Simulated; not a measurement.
# Run report: ZrO2, single-point calculation (part 2 of 2)

ZrO2 (P2₁/c, 48 atoms in the cell); DFT PBE, scalar-relativistic, plane waves, PAW, no spin polarisation; cutoff 420 eV, 2×2×2 k-mesh, Gaussian smearing of 0.05 eV. The structure derives from an entry of the Crystallography Open Database.

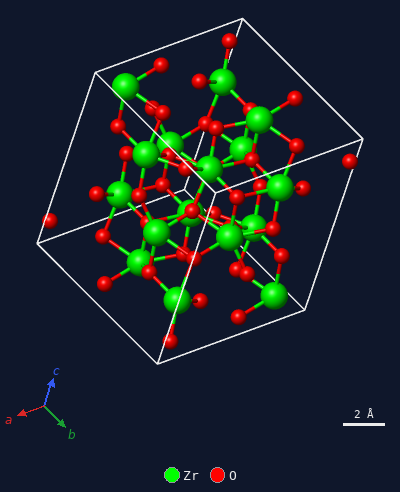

*The structure as given in the input (ball-and-stick view of the cell of the calculation, seen at an oblique angle).*

## Output, continued
```
  k-point 0: bands = ["-37.0018", "-36.9631", "-36.9631", "-36.9627", "-36.9627", "-36.9621", "-36.9621", "-36.9402", "-36.9402", "-36.9398", "-36.9396", "-36.9396", "-36.9392", "-36.9392", "-36.9315", "-36.9315", "-15.6522", "-15.5924", "-15.5845", "-15.5098", "-15.5098", "-15.4900", "-15.4900", "-15.4115", "-15.4115", "-15.4031", "-15.4031", "-15.3996", "-15.3996", "-15.3689", "-15.3689", "-15.2847", "-15.2847", "-15.2477", "-15.2477", "-15.2430", "-15.2430", "-15.2420", "-15.1593", "-15.1342",
      "-15.1342", "-15.1027", "-15.0758", "-15.0758", "-15.0536", "-15.0536", "-15.0444", "-15.0122", "-14.9748", "-14.9689", "-14.9689", "-14.9598", "-14.9598", "-14.9451", "-14.9451", "-14.9406", "-14.9208", "-14.9208", "-14.9095", "-14.9095", "-14.8990", "-14.8641", "-14.8641", "-14.8224", "-7.0897", "-6.2291", "-6.2291", "-6.1446", "-6.1446", "-6.1140", "-6.0789", "-6.0789", "-6.0636", "-6.0636", "-5.9507", "-5.8596", "-5.8209", "-5.8209", "-5.8164", "-5.8164",
      "-5.4711", "-5.4711", "-5.4116", "-5.4116", "-5.3168", "-5.3168", "-5.2913", "-5.2792", "-5.2792", "-5.2754", "-5.2754", "-5.2136", "-5.1785", "-5.1785", "-5.0009", "-4.8967", "5.5041", "5.5082", "5.9612", "6.0602", "6.0602", "6.1085", "6.1113", "6.2107", "6.2107", "6.3608", "6.3608", "6.3668", "6.3668", "6.3945", "6.3945", "6.4595", "6.4871", "6.4871", "6.6240", "6.6240", "6.7261", "6.7261", "6.8449", "6.8449",
      "6.8914", "6.8914", "6.9256", "6.9256", "6.9852", "6.9852", "7.2576", "7.2576", "7.3045", "7.4625", "7.6412", "7.6412", "7.6977", "7.6977", "7.7362", "7.7605", "7.7605", "7.9242", "7.9242", "7.9305", "7.9832", "8.0422", "8.1115", "8.1115", "8.1556", "8.1556", "8.4458", "8.4458", "8.4834", "8.4834", "8.5752", "8.5752", "8.6406", "8.6848", "8.7149", "8.7149", "8.7335", "8.7795", "8.8229", "8.8229",
      "8.8888", "8.9869", "8.9869", "9.0469", "9.0469", "9.1704", "9.1704", "9.1961", "9.1961", "9.3006", "9.3006", "9.3323", "9.4252", "9.5984", "9.5984", "9.5985", "9.5985", "9.6342", "9.6342", "9.6439", "9.6439", "9.7112", "9.8827", "9.8827", "9.9316", "9.9638", "9.9638", "10.0269", "10.0525", "10.0525", "10.3112", "10.5256", "14.3888", "14.3888", "14.5625", "14.8232", "14.8232", "14.8928", "14.8928", "14.9054",
      "15.0496", "15.0496", "15.1508", "15.1508", "15.1821", "15.4226", "15.4226", "15.4521", "15.5348", "15.6459", "15.6459", "15.7173", "15.7173", "15.9236", "15.9236", "15.9325", "16.0276", "16.0825", "16.0825", "16.0875", "16.0875", "16.2982"]
  k-point 1: bands = ["-36.9896", "-36.9896", "-36.9625", "-36.9625", "-36.9625", "-36.9625", "-36.9431", "-36.9431", "-36.9398", "-36.9398", "-36.9398", "-36.9398", "-36.9373", "-36.9373", "-36.9346", "-36.9346", "-15.5785", "-15.5785", "-15.5547", "-15.5547", "-15.4903", "-15.4903", "-15.4839", "-15.4839", "-15.4839", "-15.4839", "-15.4010", "-15.4010", "-15.4010", "-15.4010", "-15.3490", "-15.3490", "-15.2438", "-15.2438", "-15.2438", "-15.2438", "-15.1583", "-15.1583", "-15.1354", "-15.1354",
      "-15.0927", "-15.0927", "-15.0546", "-15.0546", "-15.0292", "-15.0292", "-15.0292", "-15.0292", "-14.9813", "-14.9813", "-14.9813", "-14.9813", "-14.9606", "-14.9606", "-14.9524", "-14.9524", "-14.9250", "-14.9250", "-14.9229", "-14.9229", "-14.9229", "-14.9229", "-14.8281", "-14.8281", "-6.7404", "-6.7404", "-6.1494", "-6.1494", "-6.1494", "-6.1494", "-6.0099", "-6.0099", "-5.9926", "-5.9926", "-5.9926", "-5.9926", "-5.9314", "-5.9314", "-5.9169", "-5.9169",
      "-5.3380", "-5.3380", "-5.3380", "-5.3380", "-5.2909", "-5.2909", "-5.2169", "-5.2169", "-5.2169", "-5.2169", "-5.1983", "-5.1983", "-5.1888", "-5.1888", "-5.1179", "-5.1179", "5.7415", "5.7415", "5.9760", "5.9760", "5.9768", "5.9768", "6.0894", "6.0894", "6.1083", "6.1083", "6.1083", "6.1083", "6.2792", "6.2792", "6.5083", "6.5083", "6.5083", "6.5083", "6.7209", "6.7209", "6.7209", "6.7209", "6.9082", "6.9082",
      "6.9248", "6.9248", "7.1824", "7.1824", "7.1824", "7.1824", "7.2023", "7.2023", "7.3034", "7.3034", "7.5671", "7.5671", "7.5671", "7.5671", "7.7045", "7.7045", "7.7045", "7.7045", "7.9494", "7.9494", "8.0138", "8.0138", "8.2760", "8.2760", "8.4355", "8.4355", "8.4904", "8.4904", "8.4904", "8.4904", "8.5563", "8.5563", "8.6151", "8.6151", "8.6151", "8.6151", "8.6702", "8.6702", "9.0057", "9.0057",
      "9.0057", "9.0057", "9.0141", "9.0141", "9.1006", "9.1006", "9.2107", "9.2107", "9.3345", "9.3345", "9.3552", "9.3552", "9.3552", "9.3552", "9.5747", "9.5747", "9.5919", "9.5919", "9.5919", "9.5919", "9.6602", "9.6602", "9.8912", "9.8912", "9.9403", "9.9403", "9.9403", "9.9403", "9.9971", "9.9971", "10.3579", "10.3579", "14.7019", "14.7019", "14.7199", "14.7199", "14.7757", "14.7757", "14.7757", "14.7757",
      "15.0866", "15.0866", "15.2625", "15.2625", "15.2625", "15.2625", "15.4050", "15.4050", "15.6654", "15.6654", "15.7253", "15.7253", "15.7253", "15.7253", "15.8219", "15.8219", "15.8853", "15.8853", "16.0846", "16.0846", "16.0846", "16.0846"]
  k-point 2: bands = ["-36.9857", "-36.9857", "-36.9692", "-36.9692", "-36.9548", "-36.9548", "-36.9529", "-36.9529", "-36.9471", "-36.9471", "-36.9358", "-36.9358", "-36.9335", "-36.9335", "-36.9302", "-36.9302", "-15.5668", "-15.5668", "-15.5512", "-15.5512", "-15.5089", "-15.5089", "-15.4883", "-15.4883", "-15.4677", "-15.4677", "-15.4492", "-15.4492", "-15.3916", "-15.3916", "-15.3278", "-15.3278", "-15.2507", "-15.2507", "-15.2371", "-15.2371", "-15.1491", "-15.1491", "-15.1323", "-15.1323",
      "-15.0956", "-15.0956", "-15.0478", "-15.0478", "-15.0343", "-15.0343", "-15.0106", "-15.0106", "-14.9962", "-14.9962", "-14.9763", "-14.9763", "-14.9555", "-14.9555", "-14.9430", "-14.9430", "-14.9402", "-14.9402", "-14.9188", "-14.9188", "-14.8901", "-14.8901", "-14.8750", "-14.8750", "-6.6493", "-6.6493", "-6.4250", "-6.4250", "-6.0392", "-6.0392", "-6.0315", "-6.0315", "-5.9946", "-5.9946", "-5.9397", "-5.9397", "-5.8673", "-5.8673", "-5.8450", "-5.8450",
      "-5.4214", "-5.4214", "-5.4014", "-5.4014", "-5.3315", "-5.3315", "-5.3224", "-5.3224", "-5.2012", "-5.2012", "-5.1628", "-5.1628", "-5.0913", "-5.0913", "-5.0646", "-5.0646", "5.9215", "5.9215", "6.0031", "6.0031", "6.0145", "6.0145", "6.0599", "6.0599", "6.0937", "6.0937", "6.2321", "6.2321", "6.2569", "6.2569", "6.3760", "6.3760", "6.5002", "6.5002", "6.5803", "6.5803", "6.7302", "6.7302", "6.7651", "6.7651",
      "6.9404", "6.9404", "7.0875", "7.0875", "7.1657", "7.1657", "7.1816", "7.1816", "7.3105", "7.3105", "7.3772", "7.3772", "7.6097", "7.6097", "7.8446", "7.8446", "7.9635", "7.9635", "8.0420", "8.0420", "8.0473", "8.0473", "8.1375", "8.1375", "8.3056", "8.3056", "8.4798", "8.4798", "8.5242", "8.5242", "8.5868", "8.5868", "8.6497", "8.6497", "8.6520", "8.6520", "8.8609", "8.8609", "8.8828", "8.8828",
      "8.9649", "8.9649", "9.0269", "9.0269", "9.1559", "9.1559", "9.1565", "9.1565", "9.2253", "9.2253", "9.2261", "9.2261", "9.3504", "9.3504", "9.5165", "9.5165", "9.5166", "9.5166", "9.7462", "9.7462", "9.7572", "9.7572", "9.8554", "9.8554", "9.9046", "9.9046", "10.0723", "10.0723", "10.1869", "10.1869", "10.2019", "10.2019", "14.4056", "14.4056", "14.7857", "14.7857", "14.8655", "14.8655", "14.9255", "14.9255",
      "15.0192", "15.0192", "15.1420", "15.1420", "15.3231", "15.3231", "15.4883", "15.4883", "15.5397", "15.5397", "15.6767", "15.6767", "15.7419", "15.7419", "15.9013", "15.9013", "15.9705", "15.9705", "16.1367", "16.1367", "16.1442", "16.1442"]
  k-point 5: bands = ["-36.9762", "-36.9740", "-36.9740", "-36.9702", "-36.9702", "-36.9590", "-36.9590", "-36.9573", "-36.9441", "-36.9432", "-36.9432", "-36.9322", "-36.9322", "-36.9283", "-36.9283", "-36.9271", "-15.6117", "-15.6117", "-15.5620", "-15.5620", "-15.5576", "-15.4790", "-15.4790", "-15.4449", "-15.4449", "-15.4203", "-15.4194", "-15.4194", "-15.3323", "-15.3299", "-15.3275", "-15.3275", "-15.3223", "-15.2699", "-15.2699", "-15.2478", "-15.2478", "-15.1950", "-15.0783", "-15.0777",
      "-15.0777", "-15.0730", "-15.0400", "-15.0400", "-15.0340", "-15.0340", "-15.0157", "-15.0157", "-14.9948", "-14.9918", "-14.9918", "-14.9721", "-14.9721", "-14.9653", "-14.9592", "-14.9592", "-14.9422", "-14.9342", "-14.9342", "-14.9118", "-14.8840", "-14.8840", "-14.8726", "-14.8726", "-6.4995", "-6.3999", "-6.3999", "-6.2872", "-6.2872", "-6.2391", "-6.2391", "-6.1559", "-6.1559", "-5.9905", "-5.9177", "-5.9129", "-5.9129", "-5.8102", "-5.8102", "-5.7371",
      "-5.5965", "-5.4119", "-5.4119", "-5.3337", "-5.3337", "-5.2753", "-5.2395", "-5.2395", "-5.1807", "-5.1807", "-5.1780", "-5.1445", "-5.1230", "-5.1230", "-5.0186", "-5.0186", "5.4984", "5.8147", "5.8147", "5.9965", "6.0152", "6.0152", "6.0932", "6.2434", "6.2434", "6.2641", "6.3307", "6.3307", "6.3438", "6.4561", "6.4561", "6.4626", "6.5317", "6.5317", "6.7055", "6.7055", "6.7470", "6.7470", "6.7793", "6.7793",
      "6.9224", "6.9224", "7.0438", "7.0702", "7.0702", "7.1139", "7.1139", "7.2403", "7.2424", "7.2424", "7.4199", "7.4764", "7.4764", "7.6386", "7.7586", "7.7586", "7.8241", "7.8241", "7.9214", "7.9214", "8.0053", "8.0119", "8.0719", "8.0719", "8.1999", "8.1999", "8.3016", "8.3016", "8.4110", "8.4195", "8.4195", "8.5177", "8.5177", "8.7033", "8.7033", "8.7783", "8.9078", "8.9216", "8.9216", "8.9413",
      "9.0299", "9.0299", "9.0423", "9.0423", "9.0731", "9.2619", "9.2686", "9.2686", "9.2780", "9.3234", "9.3234", "9.4946", "9.4946", "9.4983", "9.4983", "9.5254", "9.5254", "9.6508", "9.7077", "9.7077", "9.7729", "9.7729", "9.8134", "9.8335", "9.8335", "9.9756", "10.0673", "10.0673", "10.1003", "10.1003", "10.1112", "10.4537", "14.1980", "14.6278", "14.6278", "14.7873", "14.7873", "15.0475", "15.0475", "15.0681",
      "15.0696", "15.0696", "15.1096", "15.1556", "15.1556", "15.2874", "15.4221", "15.4221", "15.5659", "15.5659", "15.7046", "15.7309", "15.7867", "15.7867", "15.8562", "15.8562", "15.9665", "15.9890", "15.9890", "16.0320", "16.0320", "16.2071"]
```

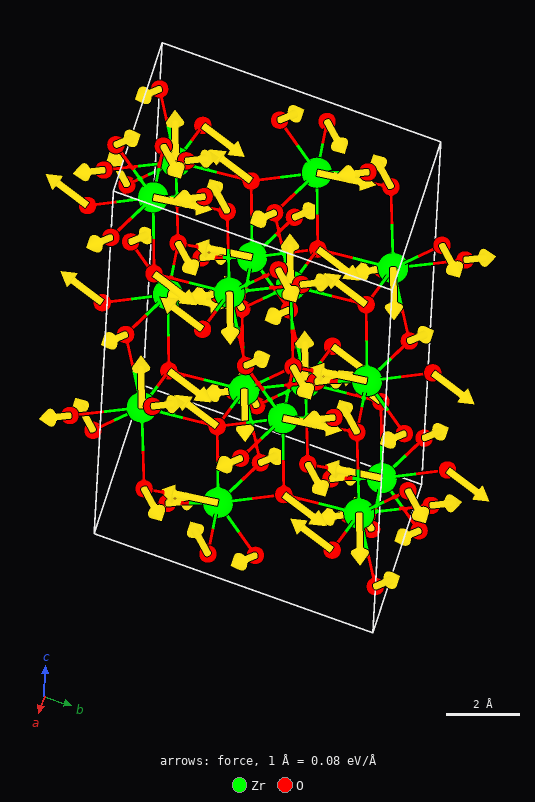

*Forces on the atoms as yellow arrows (ball-and-stick view of the cell of the calculation, seen at an oblique angle; bonded neighbours outside the cell are drawn too).*

The largest act on all 16 Zr atoms (0.14 eV/Å); O17, O18, O19, O20, O21, O22 and 10 more (0.12 eV/Å); O33, O34, O35, O36, O37, O38 and 10 more (0.09 eV/Å). Atoms are counted from 1 in the order of the input and aren't labelled in the picture. The geometry is not a stationary point of this energy.

The run behind this (48 atoms in its input) took 15 s on 4 threads of Intel Xeon Platinum 8259CL (Skylake/Cascade Lake), with a peak memory of 3 GiB. Launch command: `dft run input.yaml --threads 4 --pin off --max-ram 10240MiB --backend cpu --events-out ev --progress --plain --runs-dir out`. The host was shared, so the time is rough. The program was a development build.
